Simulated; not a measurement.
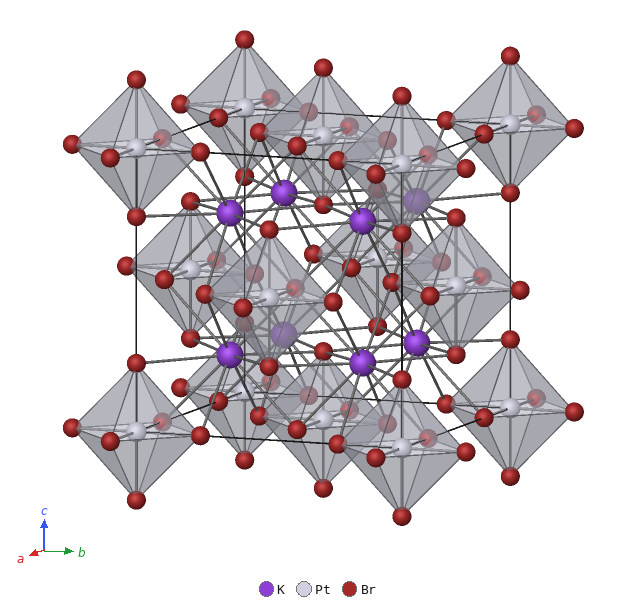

Polyhedral representation of a periodic structure, projected slightly off an axis. The parallelepiped is the conventional unit cell. Some atoms of the next cells are drawn as well.

The composition is K2PtBr6.

How many neighbours does K have, and of what kind?

Each K has twelve Br in a cuboctahedral arrangement.

What is the topology of the bonding, in broad terms?

With all bonds counted the structure is a three-dimensional framework. Leaving out the bonds to K, what remains is separate PtBr6 groups.

Which coordination polyhedra are shown, and how do they join?

The polyhedra are PtBr6 octahedra; they share no atoms with one another.

The structure was taken from a structure as deposited in the Crystallography Open Database. The atoms were relaxed in a fixed cell with DFT, PBE, plane-wave PAW, scalar-relativistic, frozen cores.

Run time: the run behind this (9 atoms in its input) took 20 s of wall time on one thread of Intel Xeon Platinum 8488C (Sapphire Rapids), with a peak memory of 0.59 GiB. The host was shared, so the time is rough. The program was a development build.
